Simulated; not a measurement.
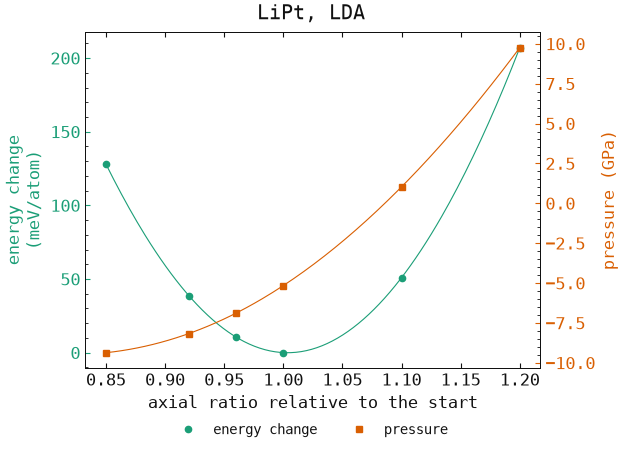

How it was computed, with an electronic-structure code: deformation of a crystal at fixed volume, lengths along the axis scaled against those across it, fractional coordinates fixed, by plane-wave density functional theory with PAW datasets, free energies less that of the undisturbed cell, pressure positive in compression; scalar-relativistic. Level: LDA, no spin polarisation.

- wave cutoff: 420 eV
- k mesh: 24×24×12
- occupations: Gaussian
- smearing width: 0.15 eV
- k shift: (0, 0, 0) (mesh steps)
- start: as given
- path: axial
- axis direction: (0, 0, 1) (Cartesian unit vector)

Structure:
```xyz
2
Lattice="2.7280 0.0000 0.0000 -1.3640 2.3625 0.0000 0.0000 0.0000 4.2260" Properties=species:S:1:pos:R:3 pbc="T T T"
Li    0.0000    0.0000    2.1130
Pt    1.3640    0.7875    0.0000
```

Figure. Energy change and pressure against relative axial ratio for LiPt, space group P-6m2 (No. 187).

The energy change is 128 meV/atom at relative axial ratio 0.85 and 207 meV/atom at 1.20; the lowest computed point is at relative axial ratio 1.00 (0 meV/atom), and no other minimum shows among the points. The pressure rises from −9.4 GPa at relative axial ratio 0.85 to 9.8 GPa at 1.20, and changes sign near 1.08.

Limits of the calculation: reference crystal is not relaxed; the atomic fractions, and in a volume scan the shape, are frozen while scaling, which makes layered, chain and framework solids too stiff.

Cost: 6 of the runs behind this (LDA single point; inputs of 2 atoms) took 12 to 16 s of wall time each (median 15 s), on one thread (processor not recorded). The program was a development build.
